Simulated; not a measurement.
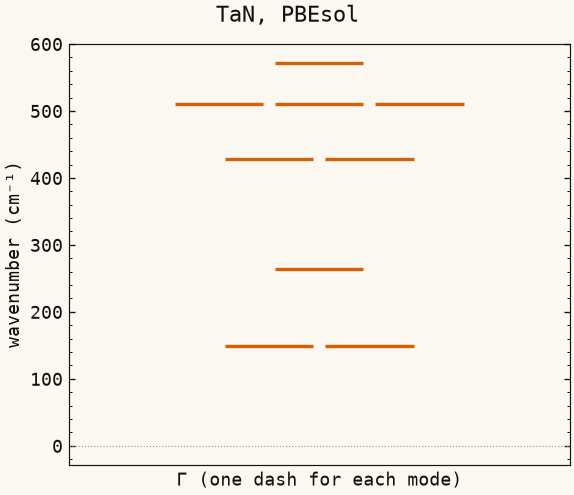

The plot gives the computed zone-centre optical phonon frequencies (the three acoustic modes are left out) for TaN, space group P6_3/mmc (No. 194).

Starting cell:
```yaml
crystal:
  lattice:
    - [2.88309, 0.00000, 0.00000]
    - [-1.44155, 2.49683, 0.00000]
    - [0.00000, 0.00000, 5.84147]
  atoms:
    - { symbol: Ta, position: [0.00000, 0.00000, 0.00000] }
    - { symbol: Ta, position: [0.00000, 0.00000, 0.50000] }
    - { symbol: N, position: [0.33333, 0.66667, 0.25000] }
    - { symbol: N, position: [0.66667, 0.33333, 0.75000] }
```

Calculation: harmonic phonon frequencies at the zone centre with atoms at rest in the given cell, without the long-range term of polar modes, the three translations left out, imaginary frequencies are negative; plane waves with PAW datasets, Γ-centred k mesh. Level: PBEsol, no spin polarisation.

- wave cutoff: 420 eV
- k mesh: 18×18×8
- occupations: Fermi–Dirac
- smearing width: 0.15 eV
- pressure: 3 GPa
- phonon method: linear response

This calculation gives: highest mode 571.7 cm⁻¹ and lowest optical mode 149.6 cm⁻¹.

Now the cell is compressed by 1.3 % in volume, to 10.37 Å³/atom, with shape and atoms relaxed (pressure 8 GPa against 3). What happens?

The highest mode rises from 571.7 to 590.4 cm⁻¹ (+3.3 %) and the lowest optical mode rises from 149.6 to 153.1 cm⁻¹ (+2.3 %). The shift of the highest mode amounts to a Grüneisen parameter of 2.41.

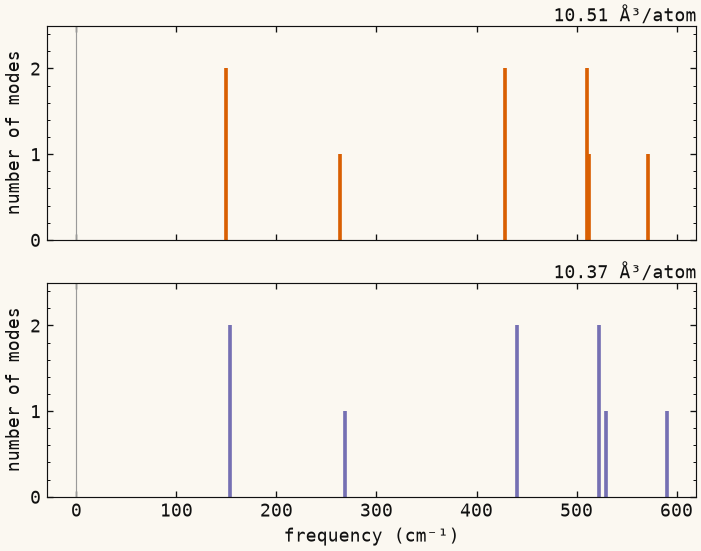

The two results together.

For both, limits of the calculation: metal sensitive to the k mesh.

Cost: two timed runs behind this (PBEsol phonon) took 5 min of wall time each, on one thread of Intel Xeon Platinum 8259CL (Skylake/Cascade Lake). Launch command: `dft run input.yaml --threads 1 --pin off --max-ram 3072MiB --backend cpu --events-out ev --progress --plain --runs-dir out`. The hosts were shared with other jobs. The program was a development build.
